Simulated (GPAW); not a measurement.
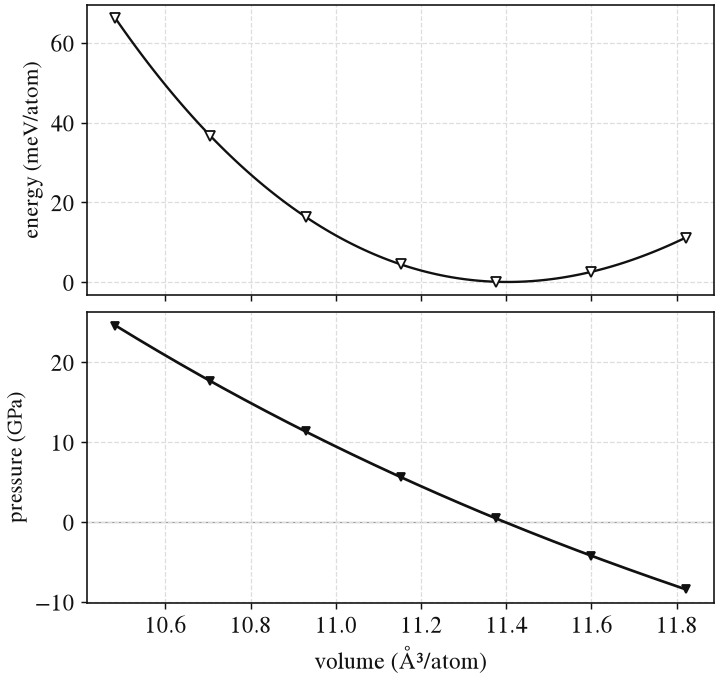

Figure. Energy and pressure against volume for HfO₂, space group Fm-3m (No. 225).

A third-order Birch–Murnaghan fit gives V0 = 11.40 Å³/atom, B0 = 247 GPa and B′ = 4.1. The energy is 66.19 meV/atom at volume 10.48 Å³/atom and 11.11 meV/atom at 11.82 Å³/atom; the lowest computed point is at volume 11.38 Å³/atom (0.06 meV/atom), and no other minimum shows. The pressure falls from 24.57 GPa at volume 10.48 Å³/atom to −8.44 GPa at 11.82 Å³/atom, and changes sign near 11.40 Å³/atom.

How it was computed, with GPAW 26.7.0: PAW DFT in plane waves, on a grid or in atomic orbitals, no spin polarisation; energies at scaled volumes of the given cell, shape and fractions fixed, counted from the fit's minimum, third-order Birch-Murnaghan fit. Level: LDA. Hubbard U: Hf d 8 eV.

k mesh 7×7×7; occupations Fermi–Dirac; smearing width 0.05 eV; potentials GPAW PAW data sets (gpaw data 1.2.1); wave cutoff 800 eV; program settings basis pw.

The given structure:
```xyz
3
Lattice="0.0000 2.5575 2.5575 2.5575 0.0000 2.5575 2.5575 2.5575 0.0000" Properties=species:S:1:pos:R:3 pbc="T T T"
Hf    0.0000    0.0000    0.0000
O     3.8363    3.8363    3.8363
O     1.2788    1.2788    1.2788
```

Cost: the LDA+U equation of state behind this (3 atoms in its input) took 2.3 min of wall time on one thread of Arm Neoverse V1. The host was shared with other jobs, which can slow a run.
